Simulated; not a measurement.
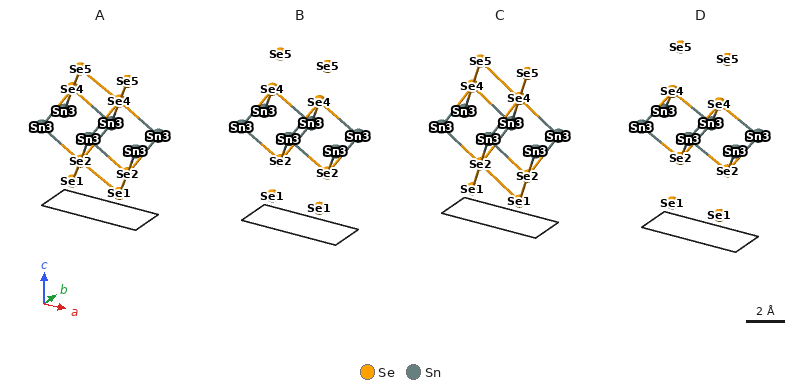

4 geometries from one relaxation of a slab of composition SnSe4 (cut from the P-3m1 phase), in shuffled order. Style: ball-and-stick. Shown: the 2 × 1 repeat of the cell, outlined in the plane, without the vacuum, slightly off an axis.

Case: (0 0 1) slab, atoms relaxed. The slab is the (0 0 1) face of SnSe2.

Computed with DFT PBEsol, scalar-relativistic, plane waves, PAW. Settings: plane-wave cutoff 420 eV; k-point mesh 9 × 9 × 1; occupations gaussian; smearing width 0.05 eV; no spin polarisation; dipole correction; atoms relaxed in a fixed cell; force threshold 0.02 eV/Å; at most 60 steps.

Q: Order the frames from highest to lowest energy.

A: D, B, C, A. They are steps 0, 2, 4, 8, at +2.031 eV per cell of the calculation, +1.453 eV per cell of the calculation, +0.439 eV per cell of the calculation relative to the last. The largest moves relative to the structure's centre, 1.21 Å, are those of Se1 and Se5. Se5 goes along the normal (−c). Sn stays in place. The cell doesn't change. Among the contacts that change: Se1–Se2 3.702 → 2.727 Å, Se2–Sn3 2.716 → 2.811 Å. New near contacts form: Se1–Se2 (3.70 → 2.73 Å), Se4–Se5 (3.70 → 2.73 Å). Among the angles between lasting bonds that change: Sn3–Se2–Sn3 89.3° → 85.6°, Se2–Sn3–Se2 89.3° → 85.6°, Se2–Sn3–Se4 90.7° → 94.4°. Over 7 accepted moves (8 points after the start) the energy falls by 2.031 eV per cell of the calculation. The largest force component goes from 0.48 to 0.01 eV/Å. 1 step only repeated the SCF at the same geometry. The run took 60 s on 1 thread of Intel(R) Xeon(R) 6975P-C (Granite Rapids), on a shared host, peak memory 0.59 GiB.
